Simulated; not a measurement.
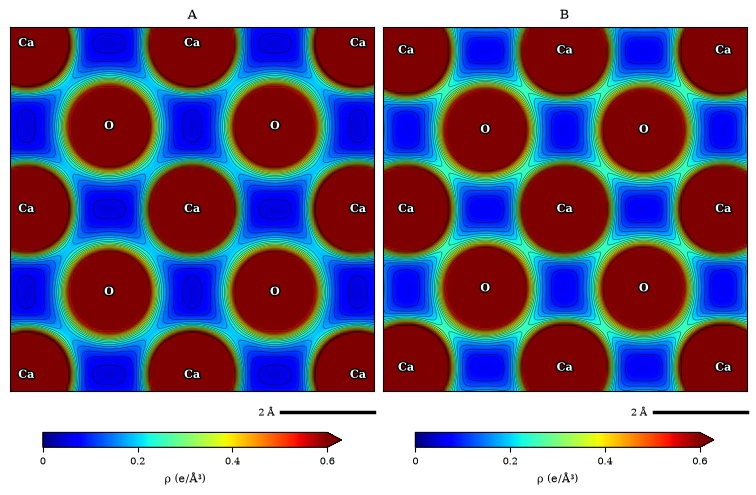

CaO. The valence pseudo-density of two cells that differ in size and shape, on the (110) plane of each (indices in the axes of the calculation cell), at one length scale and on one colour scale; one has 14.5 and the other 15.6 Å³ an atom.

Space group I4/mmm.

Method: DFT r2SCAN, scalar-relativistic, plane waves, PAW.

The density is the valence pseudo-density of a PAW calculation; it isn't the true density close to the nuclei.

The larger cell:

```
CELL_PARAMETERS angstrom
0.00000 2.52247 2.44900
2.52247 0.00000 2.44900
2.52247 2.52247 0.00000
ATOMIC_POSITIONS crystal
Ca 0.00000 0.00000 0.00000
O 0.50000 0.50000 0.50000
```

The smaller cell: a = 3.464 Å, b = 3.464 Å, c = 3.411 Å, α = 60.50°, β = 60.50°, γ = 59.00°.

### Which panel shows the smaller cell, and what does the compression change?

Panel B is the smaller cell, by 7 % in volume. From the larger cell to the smaller, one Ca–O contact goes from 2.52 to 2.41 Å, and the density at its midpoint from 0.19 to 0.25 e/Å³; the pressure goes from −11 to −4.9 GPa; the Kohn–Sham gap goes from 4.1 eV to 4.2 eV.

Time and hardware: of two timed runs behind this (r2SCAN single point; inputs of 2 atoms), the shorter took 4.4 s of wall time and the longer 4.5 s, on one thread of Arm Neoverse V1. Launch command: `dft run input.yaml --threads 1 --pin off --max-ram 2560MiB --backend cpu --events-out ev --progress --plain --runs-dir out`. The hosts were shared, and the program was a development build.
